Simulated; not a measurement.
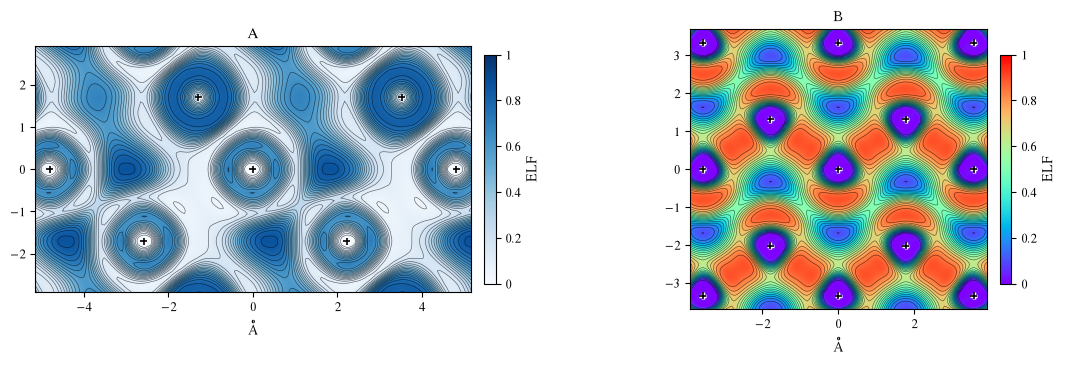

The electron localisation function of 2 systems, each on a plane through atoms (crosses mark nuclei in the plane).

The calculation used DFT r2SCAN, scalar-relativistic, plane waves, PAW.

System 1: Ti2O, the (110) plane of the conventional cell. Space group P-3m1; computed without spin polarisation.

System 2: P, the (010) plane of the conventional cell. Space group Imma; a cell that goes back to a database of computed crystals (as listed there, or changed since), not necessarily the ambient phase; not relaxed (largest force 0.9 eV/Å).

```xyz
4
Lattice="3.5713 0.0000 0.0000 0.0000 5.3104 0.0000 0.0000 0.0000 3.3361" Properties=species:S:1:pos:R:3 pbc="T T T"
P     0.0000    1.3276    0.1778
P     1.7857    3.9828    1.8459
P     1.7857    1.3276    1.4902
P     0.0000    3.9828    3.1583
```

> Match each panel to its system.

Panel A is system 1, Ti2O: the plane holds Ti and O. Ti–O (2.14 Å): the ELF peaks at about 0.80 in the valence shell of O, 0.6 Å from its nucleus, and is about 0.10 at the midpoint: no localised pair shows between them. Panel B is system 2, P: the plane holds P. P–P (2.22 Å): the ELF peaks at about 0.90 between the atoms.

Timing: of two timed runs behind this (r2SCAN single point; inputs of 2 to 3 atoms), the shorter took 73 s of wall time and the longer 2.6 min, on one thread of Intel Xeon Platinum 8259CL (Skylake/Cascade Lake). The hosts were shared with other jobs. The program was a development build.
